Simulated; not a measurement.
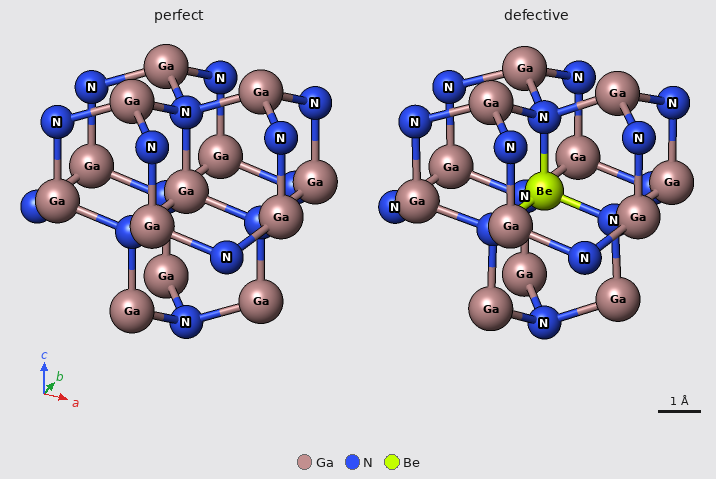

Left: perfect GaN. Right: the same region with one point defect, after relaxing the atoms in a supercell of 36 sites. Style: ball-and-stick. Shown: the atoms within 3.8 Å of one point, slightly off an axis.

Theory: DFT PBEsol, scalar-relativistic, plane waves, PAW. Settings: plane-wave cutoff 420 eV; k-point mesh 2 × 2 × 2; occupations gaussian; smearing width 0.01 eV; mesh shifted by (0.5, 0.5, 0.5); no spin polarisation. The cell is small and the k-mesh coarse, so the numbers are rough. A uniform background neutralises the charged cell. The axes drawn are those of the host's conventional cell.

What kind of defect was made?

A gallium atom is replaced by beryllium.

The charge state of the cell is −1.

How does the lattice respond?

In the host the Ga atom has 4 N at 1.95 Å; the Be atom ends with 4 N at 1.83 Å. Of the host's atoms, a nitrogen atom moves furthest from its site, by 0.12 Å.

Wall times with 36 atoms in the input, where recorded: PBEsol single point, 6.7 s; PBEsol relaxation, 67 s. They ran on 4 threads of Intel Xeon at 2.7 GHz. The times give a sense of scale, and aren't a controlled comparison. The machines were shared, and the program was a development build.
